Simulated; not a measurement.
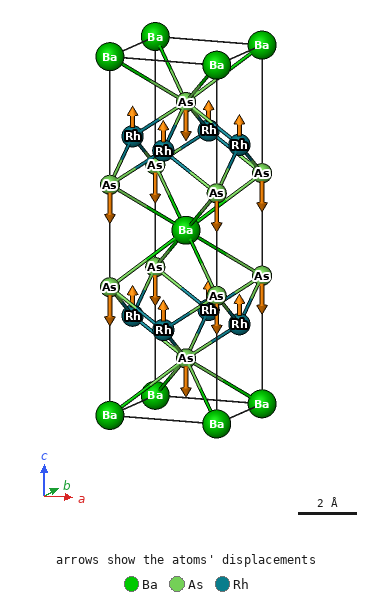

Lattice vibrations of a crystal of BaAs2Rh2, at the zone centre. The optical levels lie at 82 (×2), 97, 132 (×2), 155, 228 (×2), 229, 234, 250 (×2) cm⁻¹. One mode is drawn. The orange arrows give the relative displacements of the atoms. The picture is a ball-and-stick view of the conventional cell (2 times the calculation's cell), seen slightly off an axis. Lengths and directions refer to the drawn axes.

Theory: DFT PBEsol, scalar-relativistic, plane waves, PAW. (plane-wave cutoff 420 eV; k-point mesh 12 × 12 × 12; occupations fermi dirac; smearing width 0.15 eV; no spin polarisation)

The frequencies depend somewhat on the k-mesh and the smearing.

> To which level does it belong?

The level at 229 cm⁻¹. This is the A₂u mode, optical level 6 of 8, counted from below, infrared-active by symmetry. The Ba atoms hardly move; the As sublattice moves against the Rh sublattice, along c; the kinetic energy is shared as As 60 %, Rh 40 %. In this calculation the crystal has no gap, so free carriers would screen its infrared response.

Timing: the PBEsol phonon run behind this took 15 min on 2 threads of Arm Neoverse V1, with a peak memory of 4.2 GiB. The command was `dft run input.yaml --threads 2 --pin off --max-ram 7168MiB --backend cpu --events-out ev --progress --plain --runs-dir out`. The host was shared, and the program was a development build.
